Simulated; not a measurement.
## Single-point calculation, with input and output: C$_{8}$HO

C$_{8}$HO (slab, 10 atoms in the cell), computed with DFT, PBE, dispersion d4, plane waves, PAW, no spin polarisation.

The structure derives from a Materials Project entry. Figures and captions count atoms from 1; the log counts them from 0 in places.

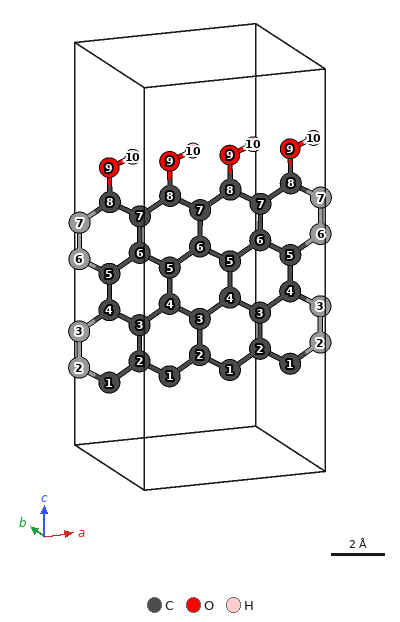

The structure as given in the input (ball-and-stick view of the 3 repeat of the cell, with the vacuum cut short, seen slightly off an axis; neighbours outside the cell are drawn fainter; atoms are numbered from 1 in the order of the input). An atom can appear more than once, as a periodic image. Near neighbours in the periodic cell (some may lie outside the picture): C has 2 C at 1.42 Å; C has 3 C at 1.41 to 1.44 Å; C has 2 C at 1.41 Å and 1 O at 1.37 Å; O has 1 C at 1.37 Å and 1 H at 1.01 Å; H has 1 O at 1.01 Å.

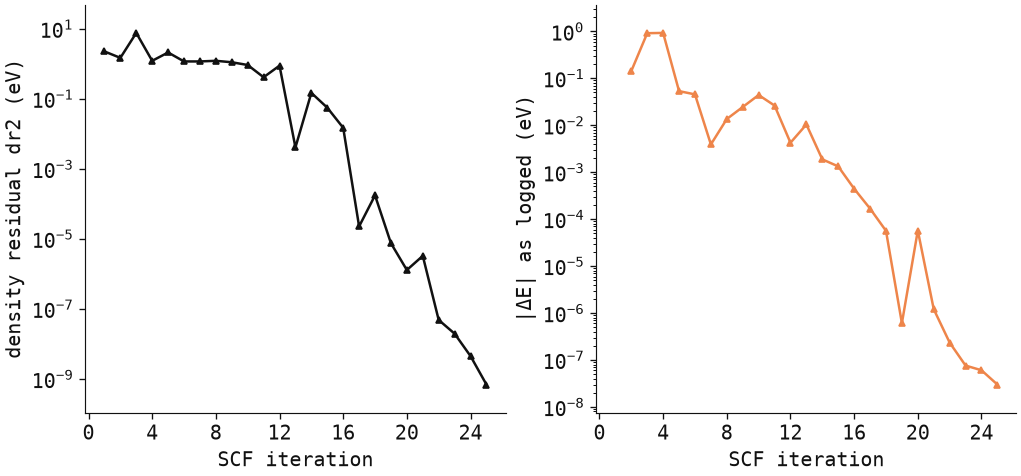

Convergence of the self-consistent field: density residual dr2 and size of the energy change against the SCF iteration. The residual falls unevenly and jumps up by a factor of two or more 5 times on the way down.

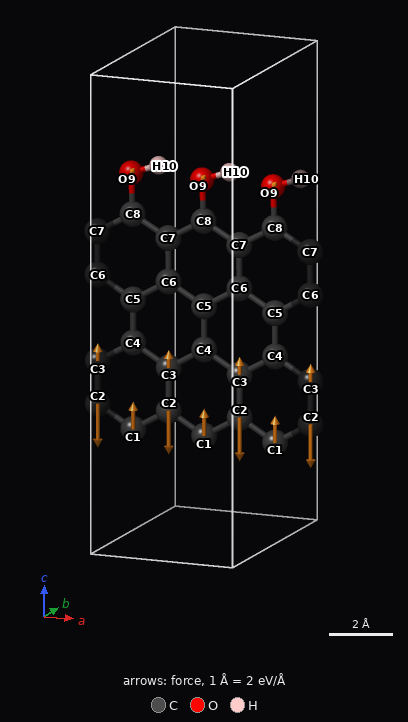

Forces on the atoms as orange arrows (ball-and-stick view of the 2 repeat of the cell, with the vacuum cut short, seen slightly off an axis; neighbours outside the cell are drawn fainter; atoms are numbered from 1 in the order of the input); the smallest are left out. The largest act on C2 (2.88 eV/Å); C1 (1.78 eV/Å); C3 (1.16 eV/Å). The geometry is not a stationary point of this energy.

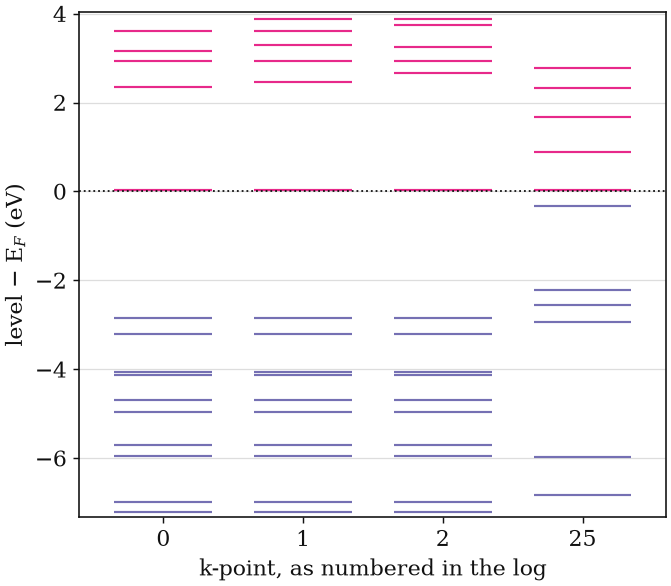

Kohn–Sham levels near the Fermi level (dotted) at the few k-points that the log prints; levels within 0.02 eV of each other stand side by side. The system is metallic on the full mesh.

These pictures come from the run below.

## Input
```yaml
crystal:
  lattice:
    - [2.4588140219, 0.0, 0.0]
    - [0.0, 8.522881442, 0.0]
    - [0.0, 0.0, 26.977984687]
  atoms:
    - { symbol: C, position: [0.0, 0.0, 0.3150717186] }
    - { symbol: C, position: [0.5, 0.0, 0.3413820037] }
    - { symbol: C, position: [0.5, 0.0, 0.3940025739] }
    - { symbol: C, position: [0.0, 0.0, 0.420312859] }
    - { symbol: C, position: [-7.48173e-05, -0.0012939854, 0.4732433857] }
    - { symbol: C, position: [0.4999351202, -0.0022996666, 0.4993065858] }
    - { symbol: C, position: [0.5002077952, -0.0049094897, 0.5525022912] }
    - { symbol: C, position: [0.0002466843, -0.0063597972, 0.5778046255] }
    - { symbol: O, position: [0.9854228547, -0.0093514829, 0.6284498375] }
    - { symbol: H, position: [1.3723612075, -0.0102549465, 0.6407232773] }
kpoints:
  mp_grid: { grid: [12, 4, 1] }
hamiltonian:
  xc: pbe
  dispersion: d4
scf:
  occupations: { method: gaussian, width: 0.1 }
  convergence: { dr2_threshold: 1.0e-08 }
output:
  forces: true
  eigenvalues: true
efield:
  axis: 3
  dipole_correction: true
  ramp_width: 0.04
```

Launched with:
```bash
dft run input.yaml --threads 2 --pin off --max-ram 5120MiB --backend cpu --events-out ev --progress --plain --runs-dir out
```

## The program's output
```
Engine: dft, x86_64-unknown-linux-gnu
Pseudopotentials: kind: paw
Pseudopotential: C, paw, valence charge 4, recommended cutoff 420 eV (normal), C.paw
Pseudopotential: O, paw, valence charge 6, recommended cutoff 420 eV (normal), O.paw
Pseudopotential: H, paw, valence charge 1, recommended cutoff 420 eV (normal), H.paw
Functional definition: PBE
  parameter kappa = 0.804
  parameter beta = 0.06672455060314922
  exchange = pbe_x(kappa = kappa, mu = beta*pi^2/3)
  correlation = pbe_c(beta = beta)
Crystal: 10 atoms, lattice volume = 565.356 Å³
Basis set: ecut = 420 eV, 11007 PW (Γ), exchange–correlation on 36×120×384 points (8 copies of the dense FFT grid, shifted against one another)
Bands: 30, of which v1, the nominal top of the filled ones, is band 20 counted from 1 (19 counted from 0)
Symmetry: 1 space group operations
Space group: P1 (ITA 1), of the structure as read, at distance tolerance 8.3e-5 Å
k-points: 26 of 48 (time reversal used)
Non-local potential: C, projectors of the file, l = 0: 2, l = 1: 2, l = 2: 1
Non-local potential: O, projectors of the file, l = 0: 2, l = 1: 2, l = 2: 1
Non-local potential: H, projectors of the file, l = 0: 2, l = 1: 1
PAW form: soft (Blöchl's): semilocal exchange-correlation on the pseudo side does not see the compensation charge
PAW one-centre angular grid: C, 110 points (default); XC on 64 Gauss nodes
PAW one-centre angular grid: O, 110 points (default); XC on 64 Gauss nodes
PAW one-centre angular grid: H, 110 points (default); XC on 64 Gauss nodes
Initial density: superposition of atomic densities (neutral atoms: chi_scale 0, normalization atom), corrected by the library's trained network
Initial wavefunctions: pseudopotential atomic-orbital guess
Functional: x = pbe(κ = 0.804, μ = 0.2195149727645171), c = pbe(β = 0.06672455060314922)
SCF iter   1: F=—  HF=-2587.699038 eV  |F-HF|=—  |Δ(HF+E_count)|=         —  Δρ=1.13e-2  dr2=2.26e0  ethr=1.77e-3  p=0.217 e·Å  D=6.95e-2 V/Å  ΔV_dip=-1.88 eV  dr2_dipole=6.75e-1  V_vac-E_F(+/−)=4.77/6.65 eV  ⟨swp⟩=12.5  Hψ=5663  notcnv=0  defer=29
efield: sawtooth ramp at fractional position 0.9579 (placed from the atoms, in the widest stretch of the axis that holds none; the zero of the levels goes with the place), width 0.0400; the density the first Hamiltonian is built on has a dipole p = 0.217 e·Å; the dipole correction subtracts the counter field D = 6.95e-2 V/Å, which shifts the + side's vacuum level by -1.88 eV against the − side's; the planar-averaged density in the ramp window peaks in size at 1.1e-5 e/Å³
preconditioner: auto → LDOS  [metal: Δε(μ)=0.066 eV  Ē_g=13.646 eV  σ=0.100 eV  W_gap=0.36  n_scr=58 (ndim 8)  ℏωp=9.5 eV  f_vac=0.780  D(μ)=5.73/eV (n_scr^D=28)  β→1.0]
SCF iter   2: F=—  HF=-2587.556360 eV  |F-HF|=—  |Δ(HF+E_count)|=   1.43e-1  Δρ=7.96e-3  dr2=1.48e0  ethr=1.77e-3  p=0.352 e·Å  D=1.13e-1 V/Å  ΔV_dip=-3.04 eV  dr2_dipole=3.32e-1  V_vac-E_F(+/−)=3.30/6.34 eV  ⟨swp⟩=3.3  Hψ=1440  notcnv=0  defer=134
SCF iter   3: F=—  HF=-2588.471489 eV  |F-HF|=—  |Δ(HF+E_count)|=   9.15e-1  Δρ=1.49e-2  dr2=7.64e0  ethr=1.77e-3  p=0.590 e·Å  D=1.89e-1 V/Å  ΔV_dip=-5.09 eV  dr2_dipole=2.13e0  V_vac-E_F(+/−)=1.12/6.21 eV  ⟨swp⟩=4.0  Hψ=1909  notcnv=0  defer=118  recentre
SCF iter   4: F=—  HF=-2587.543220 eV  |F-HF|=—  |Δ(HF+E_count)|=   9.28e-1  Δρ=7.13e-3  dr2=1.22e0  ethr=1.77e-3  p=0.320 e·Å  D=1.03e-1 V/Å  ΔV_dip=-2.77 eV  dr2_dipole=3.42e-1  V_vac-E_F(+/−)=3.43/6.19 eV  ⟨swp⟩=3.3  Hψ=1602  notcnv=0  defer=107
SCF iter   5: F=—  HF=-2587.489856 eV  |F-HF|=—  |Δ(HF+E_count)|=   5.34e-2  Δρ=7.41e-3  dr2=2.11e0  ethr=1.77e-3  p=0.389 e·Å  D=1.24e-1 V/Å  ΔV_dip=-3.35 eV  dr2_dipole=6.67e-1  V_vac-E_F(+/−)=2.80/6.16 eV  ⟨swp⟩=1.8  Hψ=1008  notcnv=0  defer=132
SCF iter   6: F=—  HF=-2587.535397 eV  |F-HF|=—  |Δ(HF+E_count)|=   4.55e-2  Δρ=6.28e-3  dr2=1.17e0  ethr=1.77e-3  p=0.303 e·Å  D=9.68e-2 V/Å  ΔV_dip=-2.61 eV  dr2_dipole=3.56e-1  V_vac-E_F(+/−)=3.49/6.10 eV  ⟨swp⟩=1.7  Hψ=824  notcnv=0  defer=126
SCF iter   7: F=—  HF=-2587.539302 eV  |F-HF|=—  |Δ(HF+E_count)|=   3.91e-3  Δρ=5.98e-3  dr2=1.17e0  ethr=1.77e-3  p=0.300 e·Å  D=9.60e-2 V/Å  ΔV_dip=-2.59 eV  dr2_dipole=3.55e-1  V_vac-E_F(+/−)=3.46/6.05 eV  ⟨swp⟩=1.1  Hψ=895  notcnv=0  defer=118
SCF iter   8: F=—  HF=-2587.552932 eV  |F-HF|=—  |Δ(HF+E_count)|=   1.36e-2  Δρ=5.87e-3  dr2=1.22e0  ethr=1.77e-3  p=0.278 e·Å  D=8.91e-2 V/Å  ΔV_dip=-2.40 eV  dr2_dipole=3.92e-1  V_vac-E_F(+/−)=3.57/5.97 eV  ⟨swp⟩=1.7  Hψ=722  notcnv=0  defer=118
SCF iter   9: F=—  HF=-2587.528461 eV  |F-HF|=—  |Δ(HF+E_count)|=   2.45e-2  Δρ=5.41e-3  dr2=1.11e0  ethr=1.77e-3  p=0.284 e·Å  D=9.10e-2 V/Å  ΔV_dip=-2.45 eV  dr2_dipole=3.64e-1  V_vac-E_F(+/−)=3.46/5.91 eV  ⟨swp⟩=1.6  Hψ=736  notcnv=0  defer=121
SCF iter  10: F=—  HF=-2587.484357 eV  |F-HF|=—  |Δ(HF+E_count)|=   4.41e-2  Δρ=4.87e-3  dr2=9.26e-1  ethr=1.77e-3  p=0.307 e·Å  D=9.84e-2 V/Å  ΔV_dip=-2.65 eV  dr2_dipole=3.06e-1  V_vac-E_F(+/−)=3.23/5.88 eV  ⟨swp⟩=1.0  Hψ=813  notcnv=0  defer=127
SCF iter  11: F=—  HF=-2587.458068 eV  |F-HF|=—  |Δ(HF+E_count)|=   2.63e-2  Δρ=3.22e-3  dr2=4.14e-1  ethr=1.77e-3  p=0.324 e·Å  D=1.04e-1 V/Å  ΔV_dip=-2.80 eV  dr2_dipole=1.39e-1  V_vac-E_F(+/−)=3.08/5.87 eV  ⟨swp⟩=1.0  Hψ=825  notcnv=0  defer=130
SCF iter  12: F=—  HF=-2587.462319 eV  |F-HF|=—  |Δ(HF+E_count)|=   4.25e-3  Δρ=4.94e-3  dr2=8.87e-1  ethr=1.06e-3  p=0.347 e·Å  D=1.11e-1 V/Å  ΔV_dip=-3.00 eV  dr2_dipole=2.71e-1  V_vac-E_F(+/−)=2.94/5.94 eV  ⟨swp⟩=1.0  Hψ=650  notcnv=0  defer=130
SCF iter  13: F=—  HF=-2587.451960 eV  |F-HF|=—  |Δ(HF+E_count)|=   1.04e-2  Δρ=3.35e-4  dr2=4.11e-3  ethr=1.06e-3  p=0.337 e·Å  D=1.08e-1 V/Å  ΔV_dip=-2.91 eV  dr2_dipole=1.60e-3  V_vac-E_F(+/−)=3.03/5.94 eV  ⟨swp⟩=1.2  Hψ=817  notcnv=0  defer=130
SCF iter  14: F=—  HF=-2587.453843 eV  |F-HF|=—  |Δ(HF+E_count)|=   1.88e-3  Δρ=1.93e-3  dr2=1.48e-1  ethr=1.05e-5  p=0.337 e·Å  D=1.08e-1 V/Å  ΔV_dip=-2.91 eV  dr2_dipole=4.98e-2  V_vac-E_F(+/−)=3.07/5.98 eV  ⟨swp⟩=1.3  Hψ=711  notcnv=0  defer=130
SCF iter  15: F=—  HF=-2587.452510 eV  |F-HF|=—  |Δ(HF+E_count)|=   1.33e-3  Δρ=1.24e-3  dr2=5.59e-2  ethr=1.05e-5  p=0.350 e·Å  D=1.12e-1 V/Å  ΔV_dip=-3.02 eV  dr2_dipole=1.71e-2  V_vac-E_F(+/−)=3.02/6.04 eV  ⟨swp⟩=1.2  Hψ=654  notcnv=0  defer=130
SCF iter  16: F=—  HF=-2587.452065 eV  |F-HF|=—  |Δ(HF+E_count)|=   4.45e-4  Δρ=6.45e-4  dr2=1.49e-2  ethr=1.05e-5  p=0.350 e·Å  D=1.12e-1 V/Å  ΔV_dip=-3.02 eV  dr2_dipole=4.50e-3  V_vac-E_F(+/−)=3.02/6.04 eV  ⟨swp⟩=1.0  Hψ=783  notcnv=0  defer=130
SCF iter  17: F=—  HF=-2587.451897 eV  |F-HF|=—  |Δ(HF+E_count)|=   1.68e-4  Δρ=4.29e-5  dr2=2.27e-5  ethr=1.05e-5  p=0.349 e·Å  D=1.12e-1 V/Å  ΔV_dip=-3.02 eV  dr2_dipole=6.21e-6  V_vac-E_F(+/−)=3.03/6.05 eV  ⟨swp⟩=1.0  Hψ=644  notcnv=0  defer=130
SCF iter  18: F=—  HF=-2587.451954 eV  |F-HF|=—  |Δ(HF+E_count)|=   5.65e-5  Δρ=7.00e-5  dr2=1.75e-4  ethr=5.82e-8  p=0.350 e·Å  D=1.12e-1 V/Å  ΔV_dip=-3.02 eV  dr2_dipole=5.94e-5  V_vac-E_F(+/−)=3.03/6.05 eV  ⟨swp⟩=2.2  Hψ=906  notcnv=0  defer=130
SCF iter  19: F=—  HF=-2587.451953 eV  |F-HF|=—  |Δ(HF+E_count)|=   6.09e-7  Δρ=1.99e-5  dr2=7.51e-6  ethr=5.82e-8  p=0.350 e·Å  D=1.12e-1 V/Å  ΔV_dip=-3.02 eV  dr2_dipole=2.16e-6  V_vac-E_F(+/−)=3.03/6.05 eV  ⟨swp⟩=1.0  Hψ=644  notcnv=0  defer=130
SCF iter  20: F=—  HF=-2587.452010 eV  |F-HF|=—  |Δ(HF+E_count)|=   5.72e-5  Δρ=1.13e-5  dr2=1.29e-6  ethr=1.93e-8  p=0.350 e·Å  D=1.12e-1 V/Å  ΔV_dip=-3.02 eV  dr2_dipole=2.27e-7  V_vac-E_F(+/−)=3.03/6.05 eV  ⟨swp⟩=1.0  Hψ=663  notcnv=0  defer=130
SCF iter  21: F=—  HF=-2587.452011 eV  |F-HF|=—  |Δ(HF+E_count)|=   1.21e-6  Δρ=1.11e-5  dr2=3.27e-6  ethr=3.31e-9  p=0.350 e·Å  D=1.12e-1 V/Å  ΔV_dip=-3.02 eV  dr2_dipole=9.08e-7  V_vac-E_F(+/−)=3.03/6.05 eV  ⟨swp⟩=2.6  Hψ=966  notcnv=0  defer=130  recentre
SCF iter  22: F=—  HF=-2587.452012 eV  |F-HF|=—  |Δ(HF+E_count)|=   2.35e-7  Δρ=2.15e-6  dr2=4.83e-8  ethr=3.31e-9  p=0.350 e·Å  D=1.12e-1 V/Å  ΔV_dip=-3.02 eV  dr2_dipole=2.05e-10  V_vac-E_F(+/−)=3.03/6.05 eV  ⟨swp⟩=1.0  Hψ=669  notcnv=0  defer=131
SCF iter  23: F=—  HF=-2587.452012 eV  |F-HF|=—  |Δ(HF+E_count)|=   7.61e-8  Δρ=1.35e-6  dr2=1.96e-8  ethr=1.24e-10  p=0.350 e·Å  D=1.12e-1 V/Å  ΔV_dip=-3.02 eV  dr2_dipole=7.77e-11  V_vac-E_F(+/−)=3.03/6.05 eV  ⟨swp⟩=2.2  Hψ=1059  notcnv=0  defer=132
iter 24 met the thresholds in force, and the SCF goes on: an eigenvalue changes by 5.21 meV, over its tolerance of 3.16 meV (output.eigenvalues, Limitations)
SCF iter  24: F=-2587.452012 eV  HF=-2587.452012 eV  |F-HF|=3.71e-8  |Δ(HF+E_count)|=   6.04e-8  Δρ=6.25e-7  dr2=4.49e-9  ethr=2.56e-11  p=0.350 e·Å  D=1.12e-1 V/Å  ΔV_dip=-3.02 eV  dr2_dipole=3.64e-10  V_vac-E_F(+/−)=3.03/6.05 eV  ⟨swp⟩=24.0  Hψ=5334  notcnv=0
SCF iter  25: F=-2587.452012 eV  HF=-2587.452012 eV  |F-HF|=1.02e-8  |Δ(HF+E_count)|=   3.00e-8  Δρ=2.90e-7  dr2=6.91e-10  ethr=1.15e-11  p=0.350 e·Å  D=1.12e-1 V/Å  ΔV_dip=-3.02 eV  dr2_dipole=4.58e-11  V_vac-E_F(+/−)=3.03/6.05 eV  ⟨swp⟩=7.4  Hψ=3271  notcnv=0
SCF 1 converged in 25 iterations: F = -2587.452012 eV  dr2 = 6.91e-10
  greatest PAW one-centre occupation: 0.863 electrons in one spin orbital (limit 2), on the O atom at site 8 (counted from 0), in its partial waves of l = 0
SCF converged after 25 iterations
an eigenvalue changed by more than its tolerance at an iteration that met the thresholds in force, so the SCF went on 1 time: the last check found none over its tolerance
Free energy (F): -2587.452012 eV
Harris-Foulkes:  -2587.452012 eV  (|F-HF|=1.02e-8)
Internal energy: -2587.413103 eV  (E = F + TS)
E sigma→0 (E₀):  -2587.432557 eV
Entropy (-TS):   -0.038909 eV (-3.891 meV/atom)
Fermi energy:    -2.784171 eV
Dipole field:    D = 0.112101 V/Å  (p = 0.350243 e·Å, saw-weighted, corrected)
Work function:   Φ+ = 3.0286 eV   Φ− = 6.0529 eV
Levels:          The Fermi level and band energies are counted from a zero that moves with the ramp; work functions are not
--- Per-component energies (eV) ---
  E_band       = -480.477501
  E_kinetic    = 911.590037
  E_local      = -17161.459253  (includes V_loc(G=0)·N_el)
  E_nonlocal   = 269.153506
  E_hartree    = 8084.000639
  E_xc         = -463.665139
  E_vxc        = -576.952698  (∫ρ·V_xc dr)
  E_paw        = -953.306410  (= ΣΔE_a)
  E_vpaw       = -90.645851  (= ΣTr[D̂ρ^β])
  E_aug_tail   = 0.001436  (compensation charges beyond the density's cutoff)
  E_efield     = 0.019631  (sawtooth field / dipole correction)
  E_vefield    = -0.166157  (∫n·V_field dr)
  E_ewald      = 6727.022734
  E_disp       = -0.770284  (pairwise vdW)
  E_smearing   = -0.038909  (= −TS)
  E_closure    = 0.000000  (closes the sum)
  Σ components = -2587.452012   (vs F -2587.452012, Δ=0.00e0)
--- Forces (eV/Å), atoms counted from 1 ---
  atom   1  C     -0.00008768    -0.00067418     1.78252102
  atom   2  C     -0.00006874     0.00530619    -2.87853001
  atom   3  C     -0.00002613     0.01610701     1.15688085
  atom   4  C     -0.00114153    -0.02312574    -0.16981916
  atom   5  C      0.00204744    -0.00011320     0.00047480
  atom   6  C      0.00241840     0.00046406    -0.01798287
  atom   7  C     -0.00484831     0.00035948    -0.00123582
  atom   8  C      0.01626498     0.00480054    -0.19349886
  atom   9  O      0.21591169    -0.00539740     0.33420780
  atom  10  H     -0.23046816     0.00227237    -0.01301781
  max |Σ_I F_I| component: 1.96e-6 eV/Å
--- Band table (eV; the first three rows and the last of 26) ---
  k-point 0: bands = ["-27.3624", "-22.1372", "-21.1238", "-19.5828", "-17.7230", "-14.9801", "-12.9444", "-10.9770", "-10.4839", "-9.9942", "-9.7728", "-8.7394", "-8.4940", "-7.7544", "-7.4669", "-6.9210", "-6.8541", "-5.9937", "-5.6247", "-2.7435", "-0.4369", "0.1587", "0.3677", "0.8225", "1.3747", "1.6569", "1.8153", "2.1980", "2.5910", "2.6707"]
  k-point 1: bands = ["-27.3624", "-22.1372", "-21.1238", "-19.5828", "-17.7230", "-14.9801", "-12.9444", "-10.9769", "-10.4839", "-9.9942", "-9.7729", "-8.7393", "-8.4941", "-7.7543", "-7.4668", "-6.9211", "-6.8541", "-5.9937", "-5.6245", "-2.7430", "-0.3193", "0.1568", "0.5189", "0.8345", "1.0893", "1.5894", "1.7729", "2.1107", "2.2930", "2.6059"]
  k-point 2: bands = ["-27.3624", "-22.1372", "-21.1238", "-19.5828", "-17.7230", "-14.9801", "-12.9444", "-10.9771", "-10.4839", "-9.9943", "-9.7731", "-8.7394", "-8.4942", "-7.7545", "-7.4668", "-6.9212", "-6.8542", "-5.9938", "-5.6245", "-2.7425", "-0.1279", "0.1513", "0.4702", "0.9488", "1.1018", "1.3634", "1.5626", "2.0103", "2.1778", "2.4549"]
  k-point 25: bands = ["-25.8141", "-18.3624", "-17.8500", "-17.3495", "-16.8186", "-16.1306", "-15.4263", "-14.5000", "-13.8634", "-13.3806", "-11.6454", "-10.7271", "-10.1977", "-9.6229", "-8.7678", "-5.7168", "-5.3347", "-4.9972", "-3.1033", "-2.7536", "-1.8995", "-1.1178", "-0.4579", "-0.0034", "3.6089", "4.5326", "5.7092", "5.7988", "6.3308", "6.5629"]
```

## Key numbers

- outcome: converged
- electrons treated: 39
- free energy: −2587.4520 eV
- Fermi energy: −2.784 eV
- gap on the k-point mesh: none (metallic)
- largest force (length of the vector): 2.879 eV/Å
- hardware: 2 threads of AMD EPYC (Zen 3), 32 GiB of memory available, shared host
- wall time: 34 s (CPU time 67 s)
- peak memory: 0.85 GiB

## Notes

Settings chosen away from the usual ones: hamiltonian.xc set to pbe (from pbesol); hamiltonian.dispersion set to d4; scf.convergence.dr2_threshold set to 1e-08; basis.ecutwfc removed. The cell holds an odd number of electrons but the run has no spin polarisation, so a band is left half filled.
